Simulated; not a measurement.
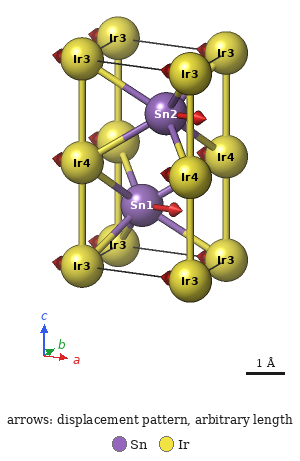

One vibrational mode of a crystal of SnIr at the zone centre. The red arrows are the displacements of the atoms (eigenvector over the root of the mass), of arbitrary overall length and sign. Style: ball-and-stick. Shown: the cell of the calculation, slightly off an axis.

Level of theory: DFT PBE, scalar-relativistic, plane waves, PAW.

The input:
```yaml
crystal:
  lattice:
    - [4.0443470288, 0.0, 0.0]
    - [-2.0221735144, 3.5025072687, 0.0]
    - [0.0, 0.0, 5.6378810135]
  atoms:
    - { symbol: Sn, position: [0.3333333333, 0.6666666667, 0.25] }
    - { symbol: Sn, position: [0.6666666667, 0.3333333333, 0.75] }
    - { symbol: Ir, position: [0.0, 0.0, 0.0] }
    - { symbol: Ir, position: [0.0, 0.0, 0.5] }
basis:
  ecutwfc: 420
kpoints:
  mp_grid: { grid: [12, 12, 8] }
hamiltonian:
  xc: pbe
scf:
  occupations: { method: fermi_dirac, width: 0.15 }
output:
  eigenvalues: true
phonons:
  method: dfpt
  eigenvectors: true
  qmesh: [2, 2, 1]
  temperatures: { t_max: 1000, t_step: 100 }
  qpath:
    path:
      - [[0.0, 0.0, 0.0], [0.5, 0.0, 0.0], [0.33333333, 0.33333333, 0.0], [0.0, 0.0, 0.0], [0.0, 0.0, 0.5], [0.5, 0.0, 0.5], [0.33333333, 0.33333333, 0.5], [0.0, 0.0, 0.5]]
      - [[0.5, 0.0, 0.5], [0.5, 0.0, 0.0]]
      - [[0.33333333, 0.33333333, 0.5], [0.33333333, 0.33333333, 0.0]]
    npoints: 8
```

Run as
```bash
dft run input.yaml --threads 1 --pin off --max-ram 2560MiB --backend cpu --events-out ev --progress --plain --runs-dir out
```

The frequencies depend somewhat on the k-mesh and the smearing.

**Describe the mode and give its frequency.**

This is the E₁u mode (doubly degenerate; one member of the set is drawn) at 164 cm⁻¹, the highest optical level, infrared-active by symmetry. The Sn sublattice moves against the Ir sublattice, along a; the kinetic energy is shared as Sn 62 %, Ir 38 %. The crystal is a metal, so free carriers screen the infrared response.

Timing: the PBE phonon run behind this took 26 min on one thread of Arm Neoverse V2, with a peak memory of 1.8 GiB. The host was shared, so the time is rough. The program was a development build.
